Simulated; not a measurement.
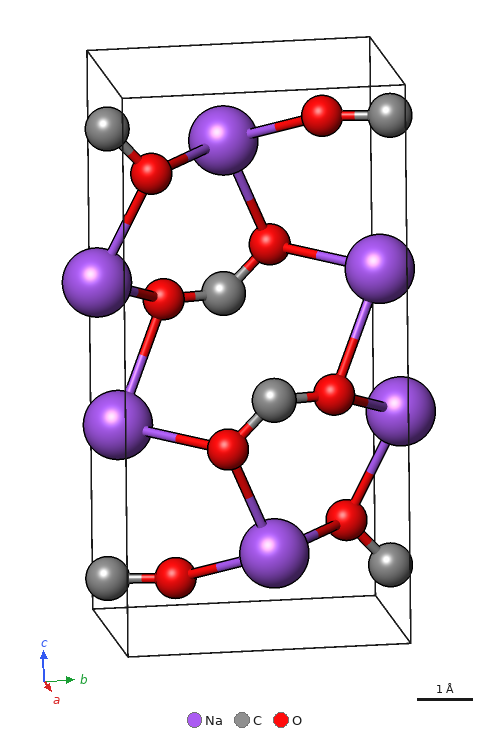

The figure gives a ball-and-stick picture of the atoms, viewed slightly off an axis. The edges of the conventional unit cell are marked. Cell: a = 3.52 Å, b = 5.31 Å, c = 10.53 Å, α = 90.00°, β = 93.10°, γ = 90.00°.

Shown is a measured structure from the Crystallography Open Database, scaled to 103.1 % of the listed volume, as it stood before any relaxation. It was the input of a calculation with the program.

Q: Describe the crystal.

A: The solid is NaCO$_{2}$. The atoms follow space group P2_1/c (No. 14); the Bravais lattice is primitive monoclinic. One cell contains 4 Na, 4 C, 8 O, 16 atoms in all. The neighbours of Na are six O in a distorted octahedral arrangement at about 2.4 to 2.6 Å. Around each C lie two O and one C in a distorted trigonal planar arrangement (about 1.3 Å to O, 1.6 Å to C). O is linked to three Na and one C (about 2.4 to 2.6 Å to Na, 1.3 Å to C). With all bonds counted the structure is a three-dimensional framework. Leaving out the bonds to Na, what remains is separate C2O4 groups.

Computed with DFT, PAW plane waves, r2SCAN. Settings: 500 eV cutoff, a 7×5×3 k-point grid, Fermi-Dirac smearing of 0.1 eV, no spin polarisation.

Q: Predict the gap.

A: An insulator at this level, with a gap of 3.90 eV on the k-mesh.

Q: What charge does Bader's analysis assign to each element?

A: Na +0.90 e; C +1.72 e; O -1.31 e.

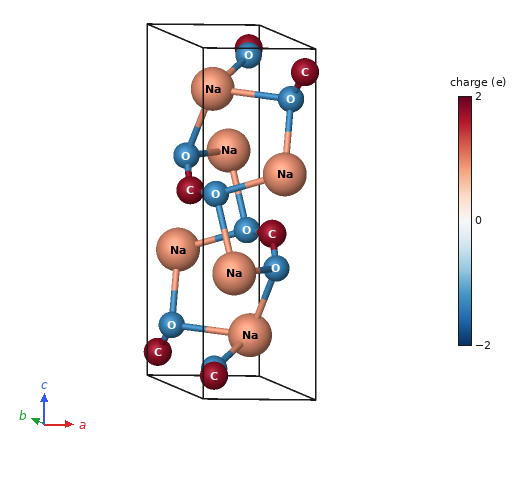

The atoms coloured by those charges. The run's cell of 16 atoms is drawn.

Q: Is the structure in equilibrium?

A: No. The largest force is 0.71 eV/Å, on C. The pressure is -3.1 GPa, so the cell would contract.

Time and hardware: the run behind this (16 atoms in its input) took 6 min of wall time on one thread (processor not recorded). The program was a development build.
